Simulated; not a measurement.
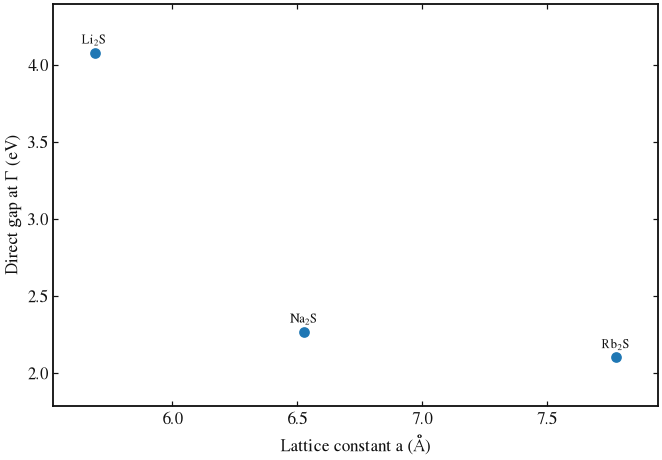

Direct gap at Γ, for three antifluorite-type crystals against the lattice constant, each in its database cell. All by the program with LDA, without spin-orbit coupling, no moments; potentials: built-in PAW (Li2S); built-in PAW set (Na2S and Rb2S).

How does the value at Γ change from Li to Rb?

Li2S 4.08, Na2S 2.27 and Rb2S 2.10 eV: it falls at each step to the heavier element.

```csv
compound,a (Å),k mesh,Γ (eV),smallest gap found (eV)
Li2S,5.689,8×8×8,4.08,3.17
Na2S,6.526,8×8×8,2.27,2.27
Rb2S,7.777,6×6×6,2.10,1.72
```

The PAW data sets were made with another functional. LDA, GGA and most meta-GGA functionals understate gaps. Rb2S: the cell comes from a database of computed structures, and whether it is the stable form of this composition wasn't checked. The cells are as the databases list them, so they lie at different pressures for this functional. In Li2S and Rb2S the smallest gap is indirect or lies off these points.

Time and hardware: 3 timed runs behind this (inputs of 3 atoms) needed 1.1 to 15 s of wall time each, on 1 to 2 threads of Intel Xeon Platinum 8488C (Sapphire Rapids) or Intel Xeon at 2.7 GHz (where recorded). Some hosts were shared, so the times are rough. The program was a development build.
